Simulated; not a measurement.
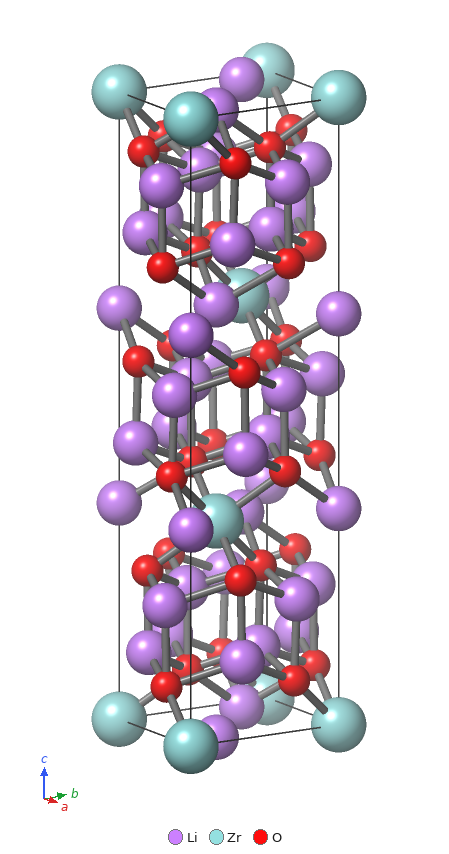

Ball-and-stick representation of a periodic structure, projected slightly off an axis. The conventional unit cell is outlined; an atom on or near a face, edge or corner is repeated at each equivalent position.

Li₈ZrO₆, space group R-3 (No. 148), a = 5.457 Å, b = 5.457 Å, c = 15.421 Å, α = 90.00°, β = 90.00°, γ = 120.00°. The model was built from a structure listed in the Materials Project. Earlier steps of the study may have refined or changed the cell and positions. It was run through an electronic-structure code as a DFT input.

This one geometry was computed with an electronic-structure code (DFT, plane waves, PAW) at five levels of theory: HSE06, PBE0, r2SCAN, PBE and PBE with spin-orbit coupling. It was relaxed beforehand with r2SCAN.

> Which level gives the highest pressure at this volume, and what does that say about its equilibrium volume?

Highest: PBE (3.0 GPa) and PBE with spin-orbit coupling (3.0 GPa), which points to the largest equilibrium volume. Lowest, with the smallest volume: HSE06 (-1.0 GPa) and PBE0 (-0.9 GPa). Levels within 0.5 GPa of each other can't be told apart.

> How does the band gap change with the level of theory?

PBE with spin-orbit coupling: a gap of 5.00 eV, indirect; PBE: a gap of 5.01 eV, indirect; r2SCAN: a gap of 5.56 eV, indirect; HSE06: a gap of 6.65 eV, indirect; PBE0: a gap of 7.42 eV, indirect.

> Collect the results in a table.

| level | cutoff (eV) | k-mesh of the run's cell | gap (eV) | pressure (GPa) |
| --- | --- | --- | --- | --- |
| HSE06 | 420 | 4×4×4 | 6.65 | -1.0 |
| PBE0 | 420 | 4×4×4 | 7.42 | -0.9 |
| r2SCAN | 500 | 6×6×6 | 5.56 | 0.0 |
| PBE | 420 | 6×6×6 | 5.01 | 3.0 |
| PBE with spin-orbit coupling | 420 | 6×6×6 | 5.00 | 3.0 |

Gaps are taken on the k-mesh, the band path or extra points of each run.

Run times: 5 timed runs behind this (inputs of 15 atoms) took 5.9 to 91 s of wall time each (median 28 s), on one NVIDIA H100 GPU, with 2 threads of AMD EPYC 7R13 (Zen 3). Of these: r2SCAN single point, 5.9 s; PBE band structure, 15 s; HSE06 single point, 73 s; PBE0 single point, 91 s. This isn't a like-for-like benchmark. The hosts were shared with other jobs. The program was a development build.
